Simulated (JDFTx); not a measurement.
## Energy of Ag along an even scaling of the cell

System: Ag (1 atom in the cell).
Method: Kohn-Sham DFT of a periodic cell, PBE, PseudoDojo-SR-PBE-0.5-standard, no spin polarisation (JDFTx 1.7.0 (patched build)).

The 7 runs differ only in the geometry, by an even scaling of the cell at fixed fractional positions. The structure derives from an entry of the Crystallography Open Database.

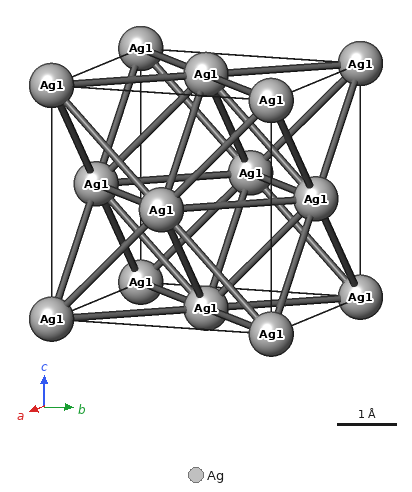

Figure 1. The structure of run 4 (ball-and-stick view of the cell 4 times as large as that of the calculation, set on its symmetry axes, seen slightly off an axis; atoms are numbered from 1 in the order of the input).

## Input of run 4
```
lattice \
    0.0000000000     3.8602380411     3.8602380411 \
    3.8602380411     0.0000000000     3.8602380411 \
    3.8602380411     3.8602380411     0.0000000000
coords-type Lattice
ion Ag     0.0000000000     0.0000000000     0.0000000000 1

ion-species pseudo/Ag.upf
elec-cutoff 41
elec-ex-corr gga-PBE
kpoint-folding 11 11 11
elec-smearing Fermi 0.0018374661
elec-n-bands 15
electronic-SCF nIterations 100 energyDiffThreshold 1e-08
electronic-minimize nIterations 30 energyDiffThreshold 1e-7
forces-output-coords Cartesian

dump-name run.$VAR
dump End Ecomponents EigStats BandEigs Kpoints Forces Stress
```

Command:
```bash
jdftx -c 1 -i Ag.in -o Ag.out
```

Run 5 differs from it as follows:
```diff
-    0.0000000000     3.8602380411     3.8602380411 \
-    3.8602380411     0.0000000000     3.8602380411 \
-    3.8602380411     3.8602380411     0.0000000000
+    0.0000000000     3.8858032765     3.8858032765 \
+    3.8858032765     0.0000000000     3.8858032765 \
+    3.8858032765     3.8858032765     0.0000000000
```

## Results, with one run withheld

| run | volume per atom (Å³) | free energy per atom, from the lowest run given (meV) | pressure (GPa) |
| --- | --- | --- | --- |
| 1 | 16.025 | 64.09 | 12.86 |
| 2 | 16.366 | 39.79 | 9.61 |
| 3 | 16.707 | 22.04 | 6.74 |
| 4 | 17.048 | 9.96 | 4.28 |
| 5 | 17.389 | ? | ? |
| 6 | 17.730 | 0.00 | 0.23 |
| 7 | 18.071 | 0.95 | −1.44 |

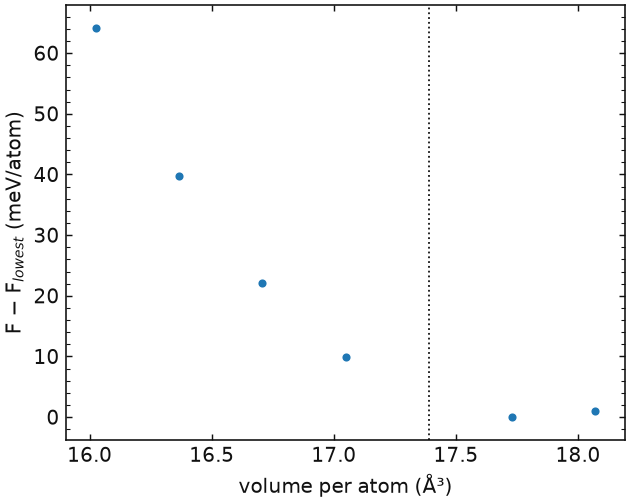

Figure 2. Free energy per atom of the runs given; the dotted line marks run 5.

Estimate the energy of run 5 from the others.

A cubic polynomial in V^(−2/3) (the Birch–Murnaghan form), fitted to the 6 runs given, misses them by at most 0.01 meV per atom. With x = V^(−2/3) − 0.15145 Å⁻², it reads F = 12.36 + 5268.5 x + 5.7713e+05 x² + 4.1297e+06 x³ (meV per atom). At run 5 it gives 2.82 meV per atom, and the run itself gives 2.81. The slope of the fit gives a pressure −dF/dV of 2.29 GPa there, and the run prints 2.11 GPa. The two needn't agree exactly: the fit is approximate, and the printed stress carries an error of its own. The fit has its minimum at 17.809 Å³ per atom, where V d²F/dV² gives 89 GPa: the bulk modulus at this level, since symmetry fixes the shape and the positions.

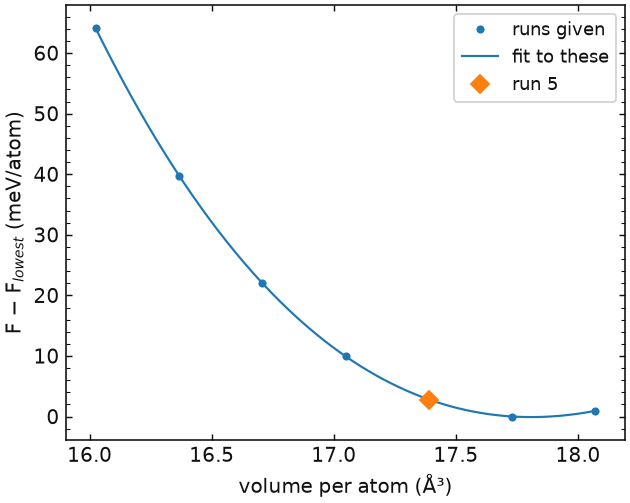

Figure 3. The fit and the withheld run.

## Some lines of the output (run 5)
```
[...]
unit cell volume = 117.347
     Etot =     -147.4094941302705308
        F =     -147.4096095352390421
	HOMO-LUMO gap: +0.002710
	Optical gap  : +0.116818 at state 31 ( [ +0.000000 +0.363636 +0.454545 ] spin 0 )
```

Cost: 7 timed runs behind this (PBE equation of state) needed 24 to 46 s of wall time each (median 24 s), on one thread of Arm Neoverse V1. The hosts were shared with other jobs, which can slow a run.
